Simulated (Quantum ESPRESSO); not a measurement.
# A series of single points on NdTe

System: NdTe (Fm-3m, 2 atoms in the cell).
Method: Kohn-Sham DFT of a periodic cell, PBE, SSSP 1.3 efficiency PBE, spin-polarised (Quantum ESPRESSO 7.5).

The 5 runs differ only in the geometry, by an even scaling of the cell at fixed fractional positions. The structure derives from an entry of the Crystallography Open Database.

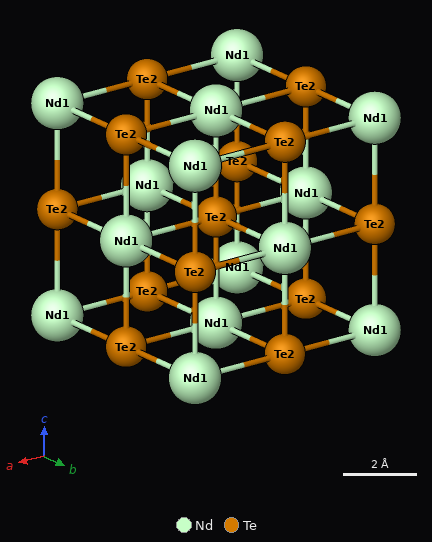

Figure 1. The structure of run 3 (ball-and-stick view of the cell 4 times as large as that of the calculation, set on its symmetry axes, seen at an oblique angle; atoms are numbered from 1 in the order of the input).

## Input of run 3
```
&CONTROL
  calculation = 'scf'
  prefix = 'pwscf'
  outdir = './tmp'
  pseudo_dir = './pseudo'
  tprnfor = .true.
  tstress = .true.
  disk_io = 'nowf'
/
&SYSTEM
  ibrav = 0
  nat = 2
  ntyp = 2
  ecutwfc = 55
  ecutrho = 440
  nbnd = 19
  occupations = 'smearing'
  smearing = 'fd'
  degauss = 0.00367493
  nspin = 2
  starting_magnetization(1) = 0.2143
  starting_magnetization(2) = 0
/
&ELECTRONS
  conv_thr = 4d-10
  electron_maxstep = 120
  mixing_beta = 0.3
/
ATOMIC_SPECIES
Nd   144.2420 Nd.paw.z_14.atompaw.wentzcovitch.v1.2.upf
Te   127.6000 Te_pbe_v1.uspp.F.UPF
CELL_PARAMETERS angstrom
   0.0000000000    3.1099859440    3.1099859440
   3.1099859440    0.0000000000    3.1099859440
   3.1099859440    3.1099859440    0.0000000000
ATOMIC_POSITIONS crystal
Nd     0.0000000000    0.0000000000    0.0000000000
Te     0.5000000000    0.5000000000    0.5000000000
K_POINTS automatic
7 7 7 0 0 0
```

Command:
```bash
OMP_NUM_THREADS=1 pw.x -in pw.in > pw.out
```

Lattice vectors (Å) and fractional positions of run 3:
```
   0.000000    3.109986    3.109986
   3.109986    0.000000    3.109986
   3.109986    3.109986    0.000000
Nd  0.000000  0.000000  0.000000
Te  0.500000  0.500000  0.500000
```

Run 4 has the same physical settings and fractional positions; its lattice vectors (Å) are:
```
   0.000000    3.131000    3.131000
   3.131000    0.000000    3.131000
   3.131000    3.131000    0.000000
```

## Results, with one run withheld

| run | volume per atom (Å³) | free energy per atom, from the lowest run given (meV) | pressure (GPa) |
| --- | --- | --- | --- |
| 1 | 28.852 | 78.35 | 8.00 |
| 2 | 29.466 | 50.71 | 6.43 |
| 3 | 30.080 | 28.81 | 5.01 |
| 4 | 30.694 | ? | ? |
| 5 | 31.308 | 0.00 | 2.58 |

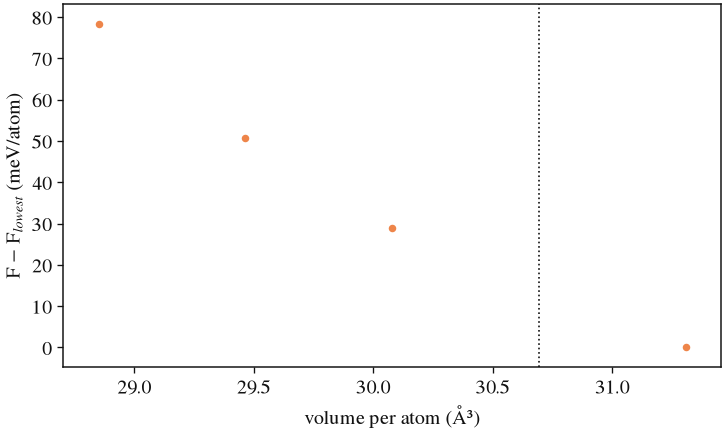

Figure 2. Free energy per atom of the runs given; the dotted line marks run 4.

Fit the runs given and predict run 4.

A quadratic polynomial in V^(−2/3) (the Birch–Murnaghan form), fitted to the 4 runs given, misses them by at most 0.01 meV per atom. With x = V^(−2/3) − 0.10380 Å⁻², it reads F = 34.592 + 14618 x + 1.1403e+06 x² (meV per atom). At run 4 it gives 12.05 meV per atom, and the run itself gives 12.08. The slope of the fit gives a pressure −dF/dV of 3.74 GPa there, and the run prints 3.72 GPa. The fit has no minimum inside this range.

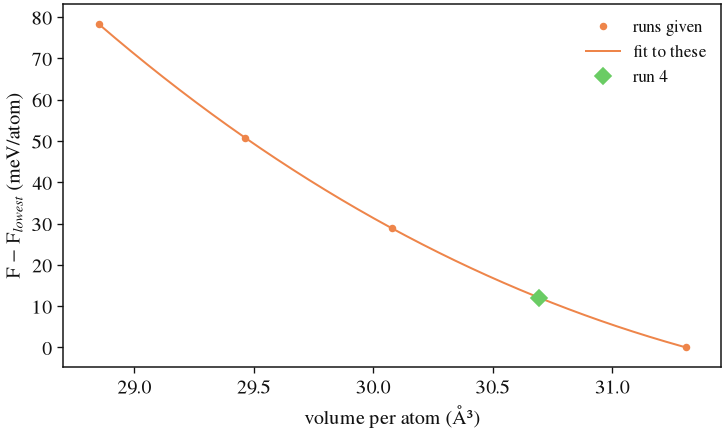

Figure 3. The fit and the withheld run.

## Some lines of the output (run 4)
```
[...]
     total energy              =    -564.09243491 Ry
     total energy              =    -564.09268098 Ry
     total energy              =    -564.09269109 Ry
     total energy              =    -564.09269660 Ry
     total energy              =    -564.09269686 Ry
     total energy              =    -564.09269665 Ry
     total energy              =    -564.09269674 Ry
     total energy              =    -564.09269675 Ry
     total energy              =    -564.09269676 Ry
     the Fermi energy is    10.7012 ev
!    total energy              =    -564.09269676 Ry
     The total energy is F=E-TS. E is the sum of the following terms:
     Computing stress (Cartesian axis) and pressure
          total   stress  (Ry/bohr**3)                   (kbar)     P=       37.22
```

Time and hardware: 5 timed runs behind this (PBE single point; inputs of 2 atoms) needed 2.8 to 3.6 min of wall time each (median 2.9 min), on one thread of Arm Neoverse V1. The hosts were shared with other jobs, which can slow a run.
